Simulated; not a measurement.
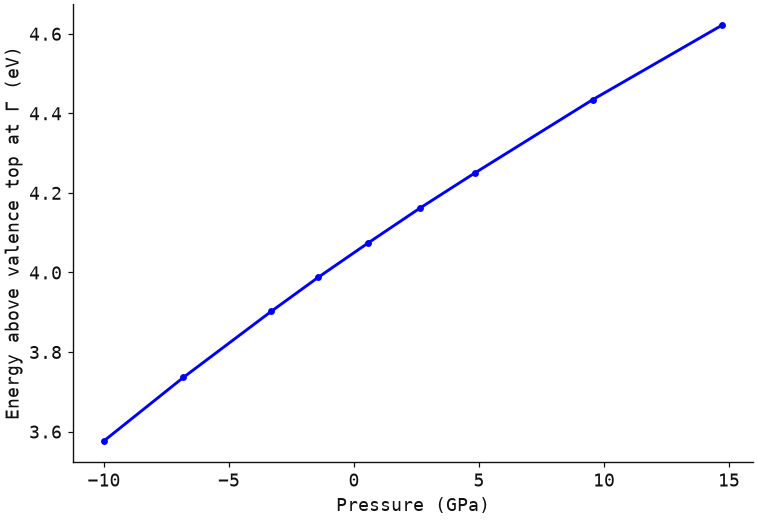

Lowest conduction level at Γ, counted from the valence-band top at Γ.

System: wurtzite AlN, space group P6_3mc (No. 186), 4 atoms in the cell. The cell is scaled at fixed shape and fractional positions. At 10.43 Å³/atom, a = 3.111 Å, c = 4.978 Å (hexagonal axes). Level of theory: PBEsol, built-in PAW set, no spin polarisation, no spin-orbit coupling, 10×10×6 k mesh, 420 eV cutoff.

Q: How does this level move from −10.0 GPa to 14.7 GPa?

A: Γ rises by 1.04 eV.

Q: What is the pressure coefficient?

A: A straight line through the points has a slope of +42 at Γ (meV per GPa). The points bend away from straight lines by up to 0.03 eV, so these are means over the range.

The values:
| pressure | Γ (eV) | volume (Å³/atom) |
| --- | --- | --- |
| −10.0 GPa | 3.58 | 11.06 |
| −6.8 GPa | 3.74 | 10.85 |
| −3.3 GPa | 3.90 | 10.64 |
| −1.4 GPa | 3.99 | 10.54 |
| 0.6 GPa | 4.07 | 10.43 |
| 2.6 GPa | 4.16 | 10.33 |
| 4.8 GPa | 4.25 | 10.22 |
| 9.5 GPa | 4.43 | 10.01 |
| 14.7 GPa | 4.62 | 9.81 |

The PAW data sets were made with another functional. LDA, GGA and most meta-GGA functionals understate gaps.

Timing: 9 timed runs behind this (inputs of 4 atoms) took 4 to 51 s of wall time each (median 4.6 s), on one thread of Arm Neoverse V1. Launch command: `dft run input.yaml --threads 1 --pin off --max-ram 4096MiB --backend cpu --events-out ev --progress --plain --runs-dir out`. The hosts were shared, and the program was a development build.
